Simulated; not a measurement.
TiSi$_{2}$: geometry relaxation (part 1 of 2)

System: TiSi$_{2}$ (Cmcm, 6 atoms in the cell).
Method: DFT PBE, scalar-relativistic, plane waves, PAW, no spin polarisation.

The structure comes from a database or a generator, so it may or may not be a known phase. Figures and captions count atoms from 1; the log counts them from 0 in places.

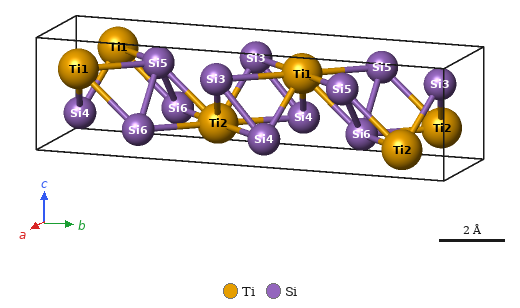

**Figure 1.** The structure as given in the input (ball-and-stick view of the cell 2 times as large as that of the calculation, set on its symmetry axes, seen slightly off an axis; atoms are numbered from 1 in the order of the input). An atom can appear more than once, as a periodic image. Near neighbours in the periodic cell (some may lie outside the picture): Ti has 10 Si at 2.58 to 2.81 Å; Si has 2 Si at 2.38 Å and 6 Ti at 2.58 to 2.81 Å; Si has 4 Si at 2.51 Å and 4 Ti at 2.66 to 2.67 Å.

### Key numbers

- outcome: converged
- space group (tolerance 0.01 Å): Cmcm (63)
- electrons treated: 40
- free energy: −7545.9701 eV
- Fermi energy: 12.789 eV
- gap on the k-point mesh: none (metallic)
- pressure: 0.00 GPa
- final volume: 86.08 Å³
- largest force (length of the vector) at the end: 0.001 eV/Å
- final cell: a = 7.007 Å, b = 7.007 Å, c = 3.579 Å, α = 90.00°, β = 90.00°, γ = 150.67°
- hardware: 1 thread of Arm Neoverse V1, 24 GiB of memory available, shared host
- wall time: 3.1 min
- peak memory: 0.72 GiB

### The input
```yaml
crystal:
  lattice:
    - [1.76510501, -6.75928164, 0.0]
    - [1.76510501, 6.75928164, 0.0]
    - [0.0, 0.0, 3.56517386]
  atoms:
    - { symbol: Ti, position: [0.89688193, 0.10311807, 0.75] }
    - { symbol: Ti, position: [0.10311807, 0.89688193, 0.25] }
    - { symbol: Si, position: [0.55825144, 0.44174856, 0.75] }
    - { symbol: Si, position: [0.44174856, 0.55825144, 0.25] }
    - { symbol: Si, position: [0.24968518, 0.75031482, 0.75] }
    - { symbol: Si, position: [0.75031482, 0.24968518, 0.25] }
basis:
  ecutwfc: 420
kpoints:
  mp_grid: { grid: [12, 12, 10] }
hamiltonian:
  xc: pbe
scf:
  occupations: { method: gaussian, width: 0.1 }
output:
  forces: true
  stress: true
  eigenvalues: true
relax:
  adjacent_minimum: "off"
  f_tol: 0.01
  max_steps: 80
  cell: { stress_tol: 0.05 }
```

Launch command:
```bash
dft run input.yaml --threads 1 --pin off --max-ram 2560MiB --backend cpu --events-out ev --progress --plain --runs-dir out
```

### Output
```
Engine: dft, aarch64-unknown-linux-gnu
Pseudopotentials: kind: paw
Pseudopotential: Ti, paw, valence charge 12, recommended cutoff 420 eV (normal), Ti.paw
Pseudopotential: Si, paw, valence charge 4, recommended cutoff 420 eV (normal), Si.paw
Functional definition: PBE
  parameter kappa = 0.804
  parameter beta = 0.06672455060314922
  exchange = pbe_x(kappa = kappa, mu = beta*pi^2/3)
  correlation = pbe_c(beta = beta)
Crystal: 6 atoms, lattice volume = 85.071 Å³
Basis set: ecut = 420 eV, 1669 PW (Γ), exchange–correlation on 96×96×48 points (8 copies of the dense FFT grid, shifted against one another)
Bands: 26, of which v1, the nominal top of the filled ones, is band 20 counted from 1 (19 counted from 0)
Symmetry: 8 space group operations
Space group: Cmcm (ITA 63), of the structure as read, at distance tolerance 4.4e-5 Å
k-points: 258 of 1440
Non-local potential: Ti, projectors of the file, l = 0: 3, l = 1: 2, l = 2: 3, l = 3: 1
Non-local potential: Si, projectors of the file, l = 0: 2, l = 1: 2, l = 2: 2
PAW form: soft (Blöchl's): semilocal exchange-correlation on the pseudo side does not see the compensation charge
PAW one-centre angular grid: Ti, 590 points (default); XC on 64 Gauss nodes
PAW one-centre angular grid: Si, 110 points (default); XC on 64 Gauss nodes
Initial density: superposition of atomic densities (neutral atoms: chi_scale 0, normalization atom), corrected by the library's trained network
Initial wavefunctions: pseudopotential atomic-orbital guess
Functional: x = pbe(κ = 0.804, μ = 0.2195149727645171), c = pbe(β = 0.06672455060314922)
SCF iter   1: F=—  HF=-7545.967528 eV  |F-HF|=—  |Δ(HF+E_count)|=         —  Δρ=5.91e-3  dr2=4.57e-2  ethr=1.77e-3  ⟨swp⟩=6.0  Hψ=33155  notcnv=0
preconditioner: auto → Kerker (q_TF=auto, 2.406 Å⁻¹)  [metal: Δε(μ)=0.007 eV  Ē_g=6.416 eV  σ=0.100 eV  W_gap=0.04  n_scr=18 (ndim 8)  ℏωp=19.7 eV  f_vac=0.000  D(μ)=1.68/eV (n_scr^D=10)]
SCF iter   2: F=—  HF=-7545.962451 eV  |F-HF|=—  |Δ(HF+E_count)|=   5.08e-3  Δρ=2.39e-3  dr2=7.90e-3  ethr=1.14e-4  ⟨swp⟩=1.3  Hψ=8908  notcnv=0  defer=5
SCF iter   3: F=—  HF=-7545.961830 eV  |F-HF|=—  |Δ(HF+E_count)|=   6.21e-4  Δρ=6.09e-4  dr2=6.56e-4  ethr=1.97e-5  ⟨swp⟩=2.0  Hψ=7318  notcnv=0  defer=5
SCF iter   4: F=—  HF=-7545.961770 eV  |F-HF|=—  |Δ(HF+E_count)|=   5.99e-5  Δρ=1.21e-4  dr2=2.72e-5  ethr=1.64e-6  ⟨swp⟩=2.1  Hψ=7731  notcnv=0  defer=5
SCF iter   5: F=—  HF=-7545.961851 eV  |F-HF|=—  |Δ(HF+E_count)|=   8.18e-5  Δρ=2.67e-5  dr2=9.44e-7  ethr=6.80e-8  ⟨swp⟩=2.0  Hψ=8546  notcnv=0  defer=5
SCF iter   6: F=-7545.961851 eV  HF=-7545.961851 eV  |F-HF|=1.57e-8  |Δ(HF+E_count)|=   2.78e-9  Δρ=5.28e-6  dr2=3.22e-8  ethr=2.50e-10  ⟨swp⟩=8.6  Hψ=29805  notcnv=0
SCF 1 converged in 6 iterations: F = -7545.961851 eV  dr2 = 3.22e-8
  greatest PAW one-centre occupation: 0.999 electrons in one spin orbital (limit 2), on the Ti atom at site 1 (counted from 0), in its partial waves of l = 0
relax step   1: F+E_penalty+E_count = -7545.96185138 eV  Δ(F+E_penalty+E_count) = +0.000e0 eV  max|allowed force component| = 1.873e-1 eV/Å  Δτ_max = 0.0000 Å  P = +1.851 GPa  Ω = 85.071 Å³  (6 SCF iters, dr2 threshold 1.00e-7 eV, accepted)
Crystal: 6 atoms, lattice volume = 86.056 Å³
Basis set: ecut = 420 eV, 1685 PW (Γ), exchange–correlation on 96×96×48 points (8 copies of the dense FFT grid, shifted against one another)
Initial density: handed on by an earlier stage of this run
Initial wavefunctions: those handed on with the density
iter 1 solved again at ethr=6.22e-6 eV; its pass at ethr=3.10e-3 eV (dr2=2.49e-3 eV) is discarded
SCF iter   1: F=—  HF=-7545.969299 eV  |F-HF|=—  |Δ(HF+E_count)|=         —  Δρ=7.88e-4  dr2=2.34e-3  ethr=6.22e-6  ⟨swp⟩=2.8  Hψ=34398  notcnv=0
preconditioner: auto → Kerker (q_TF=auto, 2.401 Å⁻¹)  [metal: Δε(μ)=0.005 eV  Ē_g=6.405 eV  σ=0.100 eV  W_gap=0.03  n_scr=18 (ndim 8)  ℏωp=19.6 eV  f_vac=0.000  D(μ)=1.65/eV (n_scr^D=10)]
SCF iter   2: F=—  HF=-7545.969038 eV  |F-HF|=—  |Δ(HF+E_count)|=   2.61e-4  Δρ=4.37e-4  dr2=8.35e-4  ethr=5.84e-6  ⟨swp⟩=1.0  Hψ=6722  notcnv=0
SCF iter   3: F=—  HF=-7545.968872 eV  |F-HF|=—  |Δ(HF+E_count)|=   1.66e-4  Δρ=1.05e-4  dr2=4.05e-5  ethr=2.09e-6  ⟨swp⟩=2.2  Hψ=8688  notcnv=0
SCF iter   4: F=—  HF=-7545.968965 eV  |F-HF|=—  |Δ(HF+E_count)|=   9.32e-5  Δρ=3.93e-5  dr2=1.80e-6  ethr=1.01e-7  ⟨swp⟩=2.0  Hψ=8761  notcnv=0
iter 5 did not close the SCF: its close was put off for the readings that it lacked (scf_convergence_deferred on its scf_iter line)
SCF iter   5: F=-7545.968965 eV  HF=-7545.968965 eV  |F-HF|=1.86e-8  |Δ(HF+E_count)|=   2.42e-7  Δρ=7.28e-6  dr2=4.72e-8  ethr=4.50e-9  ⟨swp⟩=2.1  Hψ=9202  notcnv=0
SCF iter   6: F=-7545.968965 eV  HF=-7545.968965 eV  |F-HF|=4.58e-9  |Δ(HF+E_count)|=   7.79e-9  Δρ=1.83e-6  dr2=5.85e-9  ethr=1.18e-10  ⟨swp⟩=2.0  Hψ=20790  notcnv=0
the search or the solves at the SCF's close seem to have found levels that the self-consistency loop had missed (the run counts 1). By its estimate they hold under 1e-12 electrons; where the run keeps them, the occupations were computed again with them
SCF 2 converged in 6 iterations: F = -7545.968965 eV  dr2 = 5.85e-9
relax step   2: F+E_penalty+E_count = -7545.96896464 eV  Δ(F+E_penalty+E_count) = -7.113e-3 eV  max|allowed force component| = 1.007e-1 eV/Å  Δτ_max = 0.0044 Å  P = +0.195 GPa  Ω = 86.056 Å³  energy of the carried Pulay correction = -1.589e-4 eV  (6 SCF iters, dr2 threshold 6.00e-7 eV, accepted)
Crystal: 6 atoms, lattice volume = 86.098 Å³
iter 1 solved again at ethr=6.09e-7 eV; its pass at ethr=3.10e-3 eV (dr2=2.44e-4 eV) is discarded
SCF iter   1: F=—  HF=-7545.969811 eV  |F-HF|=—  |Δ(HF+E_count)|=         —  Δρ=4.48e-4  dr2=2.73e-4  ethr=6.09e-7  ⟨swp⟩=2.0  Hψ=33538  notcnv=0
preconditioner: auto → Kerker (q_TF=auto, 2.401 Å⁻¹)  [metal: Δε(μ)=0.010 eV  Ē_g=6.393 eV  σ=0.100 eV  W_gap=0.06  n_scr=18 (ndim 8)  ℏωp=19.6 eV  f_vac=0.000  D(μ)=1.66/eV (n_scr^D=10)]
SCF iter   2: F=—  HF=-7545.969874 eV  |F-HF|=—  |Δ(HF+E_count)|=   6.31e-5  Δρ=2.11e-4  dr2=5.78e-5  ethr=6.09e-7  ⟨swp⟩=2.0  Hψ=7855  notcnv=0
SCF iter   3: F=—  HF=-7545.969858 eV  |F-HF|=—  |Δ(HF+E_count)|=   1.52e-5  Δρ=5.72e-5  dr2=4.39e-6  ethr=1.45e-7  ⟨swp⟩=2.1  Hψ=9137  notcnv=0
iter 4 did not close the SCF: its close was put off for the readings that it lacked (scf_convergence_deferred on its scf_iter line)
SCF iter   4: F=-7545.969857 eV  HF=-7545.969857 eV  |F-HF|=8.76e-8  |Δ(HF+E_count)|=   1.05e-6  Δρ=1.17e-5  dr2=1.39e-7  ethr=1.10e-8  ⟨swp⟩=2.0  Hψ=9523  notcnv=0
iter 5 did not close the SCF: its close was put off for the readings that it lacked (scf_convergence_deferred on its scf_iter line)
SCF iter   5: F=-7545.969857 eV  HF=-7545.969857 eV  |F-HF|=9.90e-10  |Δ(HF+E_count)|=   2.31e-8  Δρ=2.43e-6  dr2=3.85e-9  ethr=3.49e-10  ⟨swp⟩=2.4  Hψ=9851  notcnv=0
SCF iter   6: F=-7545.969857 eV  HF=-7545.969857 eV  |F-HF|=7.82e-11  |Δ(HF+E_count)|=  2.83e-10  Δρ=4.53e-7  dr2=1.41e-10  ethr=9.63e-12  ⟨swp⟩=1.0  Hψ=19299  notcnv=0
SCF 3 converged in 6 iterations: F = -7545.969857 eV  dr2 = 1.41e-10
relax step   3: F+E_penalty+E_count = -7545.96985732 eV  Δ(F+E_penalty+E_count) = -8.927e-4 eV  max|allowed force component| = 1.712e-2 eV/Å  Δτ_max = 0.0073 Å  P = -0.025 GPa  Ω = 86.098 Å³  energy of the carried Pulay correction = -1.656e-4 eV  (6 SCF iters, dr2 threshold 6.00e-7 eV, accepted)
Crystal: 6 atoms, lattice volume = 86.089 Å³
iter 1 solved again at ethr=6.56e-8 eV; its pass at ethr=3.10e-3 eV (dr2=2.63e-5 eV) is discarded
SCF iter   1: F=—  HF=-7545.969818 eV  |F-HF|=—  |Δ(HF+E_count)|=         —  Δρ=1.52e-4  dr2=3.10e-5  ethr=6.56e-8  ⟨swp⟩=2.1  Hψ=33558  notcnv=0
preconditioner: auto → Kerker (q_TF=auto, 2.401 Å⁻¹)  [metal: Δε(μ)=0.010 eV  Ē_g=6.396 eV  σ=0.100 eV  W_gap=0.05  n_scr=18 (ndim 8)  ℏωp=19.6 eV  f_vac=0.000  D(μ)=1.65/eV (n_scr^D=10)]
SCF iter   2: F=—  HF=-7545.969921 eV  |F-HF|=—  |Δ(HF+E_count)|=   1.03e-4  Δρ=8.90e-5  dr2=1.15e-5  ethr=6.56e-8  ⟨swp⟩=1.0  Hψ=6710  notcnv=0
SCF iter   3: F=—  HF=-7545.969917 eV  |F-HF|=—  |Δ(HF+E_count)|=   3.52e-6  Δρ=1.18e-5  dr2=2.62e-7  ethr=2.88e-8  ⟨swp⟩=2.0  Hψ=9240  notcnv=0
iter 4 did not close the SCF: its close was put off for the readings that it lacked (scf_convergence_deferred on its scf_iter line)
SCF iter   4: F=-7545.969917 eV  HF=-7545.969917 eV  |F-HF|=8.51e-9  |Δ(HF+E_count)|=   6.79e-8  Δρ=4.42e-6  dr2=1.79e-8  ethr=6.56e-10  ⟨swp⟩=2.0  Hψ=9461  notcnv=0
iter 5 did not close the SCF: its close was put off for the readings that it lacked (scf_convergence_deferred on its scf_iter line)
SCF iter   5: F=-7545.969917 eV  HF=-7545.969917 eV  |F-HF|=1.21e-9  |Δ(HF+E_count)|=   2.07e-9  Δρ=1.45e-6  dr2=1.87e-9  ethr=4.46e-11  ⟨swp⟩=2.6  Hψ=11007  notcnv=0
SCF iter   6: F=-7545.969917 eV  HF=-7545.969917 eV  |F-HF|=1.46e-11  |Δ(HF+E_count)|=  2.58e-10  Δρ=2.18e-7  dr2=3.82e-11  ethr=4.67e-12  ⟨swp⟩=1.1  Hψ=19180  notcnv=0
SCF 4 converged in 6 iterations: F = -7545.969917 eV  dr2 = 3.82e-11
relax step   4: F+E_penalty+E_count = -7545.96991737 eV  Δ(F+E_penalty+E_count) = -6.005e-5 eV  max|allowed force component| = 1.158e-3 eV/Å  Δτ_max = 0.0019 Å  P = -0.016 GPa  Ω = 86.089 Å³  energy of the carried Pulay correction = -1.643e-4 eV  (6 SCF iters, dr2 threshold 5.96e-8 eV, accepted)
Crystal: 6 atoms, lattice volume = 86.083 Å³
iter 1 solved again at ethr=5.67e-9 eV; its pass at ethr=3.10e-3 eV (dr2=2.27e-6 eV) is discarded
SCF iter   1: F=—  HF=-7545.969819 eV  |F-HF|=—  |Δ(HF+E_count)|=         —  Δρ=4.55e-5  dr2=2.77e-6  ethr=5.67e-9  ⟨swp⟩=2.3  Hψ=33625  notcnv=0
preconditioner: auto → Kerker (q_TF=auto, 2.401 Å⁻¹)  [metal: Δε(μ)=0.010 eV  Ē_g=6.397 eV  σ=0.100 eV  W_gap=0.06  n_scr=18 (ndim 8)  ℏωp=19.6 eV  f_vac=0.000  D(μ)=1.65/eV (n_scr^D=10)]
SCF iter   2: F=—  HF=-7545.969927 eV  |F-HF|=—  |Δ(HF+E_count)|=   1.08e-4  Δρ=2.73e-5  dr2=1.13e-6  ethr=5.67e-9  ⟨swp⟩=2.1  Hψ=9728  notcnv=0
iter 3 did not close the SCF: its close was put off for the readings that it lacked (scf_convergence_deferred on its scf_iter line)
SCF iter   3: F=-7545.969927 eV  HF=-7545.969927 eV  |F-HF|=5.38e-9  |Δ(HF+E_count)|=   3.46e-7  Δρ=3.45e-6  dr2=9.90e-9  ethr=2.83e-9  ⟨swp⟩=2.0  Hψ=9677  notcnv=0
iter 4 did not close the SCF: its close was put off for the readings that it lacked (scf_convergence_deferred on its scf_iter line)
SCF iter   4: F=-7545.969927 eV  HF=-7545.969927 eV  |F-HF|=7.86e-10  |Δ(HF+E_count)|=  8.83e-10  Δρ=1.28e-6  dr2=1.59e-9  ethr=2.47e-11  ⟨swp⟩=2.4  Hψ=10053  notcnv=0
iter 5 did not close the SCF: its close was put off for the readings that it lacked (scf_convergence_deferred on its scf_iter line)
SCF iter   5: F=-7545.969927 eV  HF=-7545.969927 eV  |F-HF|=7.46e-11  |Δ(HF+E_count)|=  1.06e-10  Δρ=3.84e-7  dr2=1.33e-10  ethr=3.98e-12  ⟨swp⟩=2.8  Hψ=10760  notcnv=0
SCF iter   6: F=-7545.969927 eV  HF=-7545.969927 eV  |F-HF|=1.82e-12  |Δ(HF+E_count)|=  2.55e-11  Δρ=7.62e-8  dr2=6.23e-12  ethr=1.00e-12  ⟨swp⟩=1.4  Hψ=17623  notcnv=0
SCF 5 converged in 6 iterations: F = -7545.969927 eV  dr2 = 6.23e-12
relax step   5: F+E_penalty+E_count = -7545.96992681 eV  Δ(F+E_penalty+E_count) = -9.436e-6 eV  max|allowed force component| = 5.200e-4 eV/Å  Δτ_max = 0.0003 Å  P = -0.001 GPa  Ω = 86.083 Å³  energy of the carried Pulay correction = -1.632e-4 eV  (6 SCF iters, dr2 threshold 1.22e-8 eV, accepted)
Initial wavefunctions: pseudopotential atomic-orbital guess (no wavefunctions were taken with the density)
iter 1 solved again at ethr=5.36e-8 eV; its pass at ethr=3.10e-3 eV (dr2=2.14e-5 eV) is discarded
```
